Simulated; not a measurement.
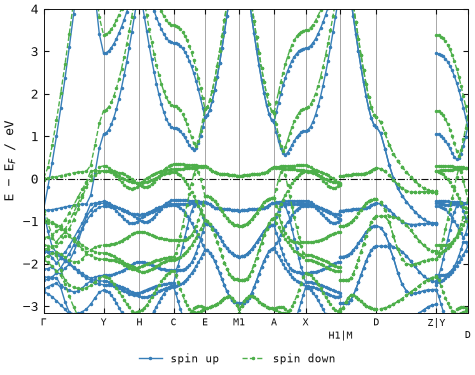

Band structure. Energies are counted from the Fermi level.

System: Ni, space group P2_1/m (No. 11), close to Cmcm, 2 atoms in the cell; a = 2.45 Å, b = 2.47 Å, c = 4.07 Å, α = 90.00°, β = 90.00°, γ = 120.86°.

Level of theory: PBEsol, built-in PAW, collinear spin, ferromagnetic start, no spin-orbit coupling, 10×10×6 k mesh, 420 eV cutoff, Fermi-Dirac smearing of 0.05 eV.

Does this material conduct, going by its bands?

Answer. A metal: 2 spin-up and 5 spin-down bands cross the Fermi level along this path.

The run ends ferromagnetic, with 1.35 μB a cell. The PAW data sets were made with another functional. The k mesh is thin for a metal, so its Fermi level is uncertain by some hundredths of an eV. The cell is under a strain of −2 % (shear). In reduced coordinates of the cell that was run, Y is (−0.5, 0.5, 0), H is (−0.667, 0.327, 0), C is (−0.5, 0, 0), E is (−0.5, 0, −0.5), M1 is (−0.333, −0.327, −0.5), A is (0, −0.5, −0.5), X is (0, −0.5, 0), H1 is (−0.333, −0.327, 0), M is (−0.667, 0.327, −0.5), D is (−0.5, 0.5, −0.5) and Z is (0, 0, −0.5).

Time and hardware: the PBEsol band structure behind this (2 atoms in its input) took 13 s (wall time) on 2 threads of Arm Neoverse V2, with a peak memory of 0.45 GiB. Launch command: `dft run input.yaml --threads 2 --pin off --max-ram 5632MiB --backend cpu --events-out ev --progress --plain --runs-dir out`. The host was shared with other jobs. The program was a development build.
